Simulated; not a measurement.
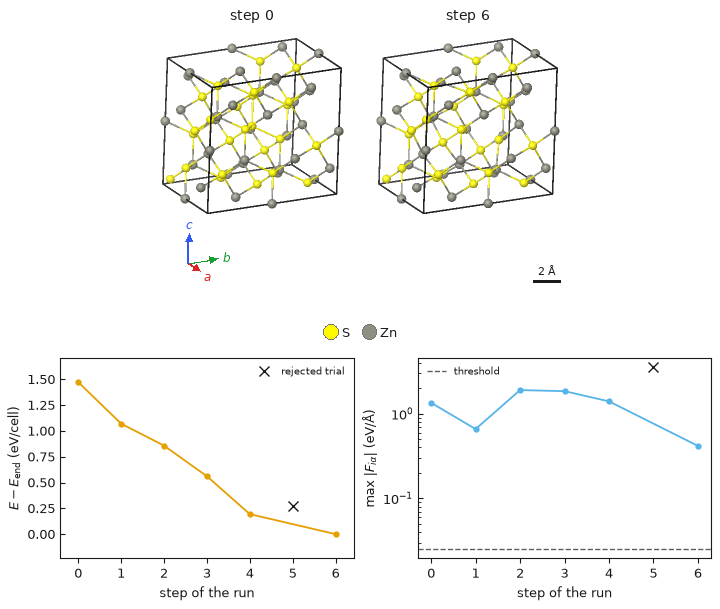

First and last geometry of a relaxation of a defect cell of composition Zn23S25, with the history of the run. Style: ball-and-stick. Shown: the cell of the calculation (origin shifted), slightly off an axis.

Case: S on a Zn site (b), charge +0, atoms relaxed at the host's cell.

Level of theory: DFT PBE, scalar-relativistic, plane waves, PAW. Settings: plane-wave cutoff 420 eV; k-point mesh 2 × 2 × 2; occupations gaussian; smearing width 0.01 eV; mesh shifted by (0.5, 0.5, 0.5); no spin polarisation; atoms relaxed in a fixed cell; force threshold 0.025 eV/Å; at most 45 steps.

Q: Read the history and describe the run.

A: The run was cut off at its time limit before the relaxation converged, so the last structure is only a point on the way. Over 5 accepted moves (6 points after the start) the energy falls by 1.473 eV per cell of the calculation. The largest force component goes from 1.4 to 0.42 eV/Å. The line search rejected the trial step at point 5 of the run, counted from 0. The atom that moves furthest is an S atom (0.58 Å along [−1 −1 −1]). By element the largest moves are S 0.58 Å, Zn 0.13 Å. The cell stays as it was. Near-neighbour distances that change, for instance: S–S 2.356 → 2.814 Å, S–S 2.361 → 2.087 Å, S–Zn 2.356 → 2.308 Å, S–Zn 2.356 → 2.399 Å. Among the angles between lasting bonds that change: S–Zn–S 109.6° → 99.9°, S–S–Zn 109.6° → 103.0°, Zn–S–Zn 109.3° → 115.1°. The run took 6.7 min on 4 threads of Arm Neoverse V1 (shared host), peak memory 2.6 GiB.

| step | E − E(0), meV/atom | largest force component, eV/Å | note |
| --- | --- | --- | --- |
| 0 | 0.00 | 1.3505 |  |
| 1 | -8.38 | 0.6600 |  |
| 2 | -12.82 | 1.9076 |  |
| 3 | -18.99 | 1.8524 |  |
| 4 | -26.65 | 1.4037 |  |
| 5 | -24.91 | 3.5885 | rejected |
| 6 | -30.68 | 0.4178 |  |
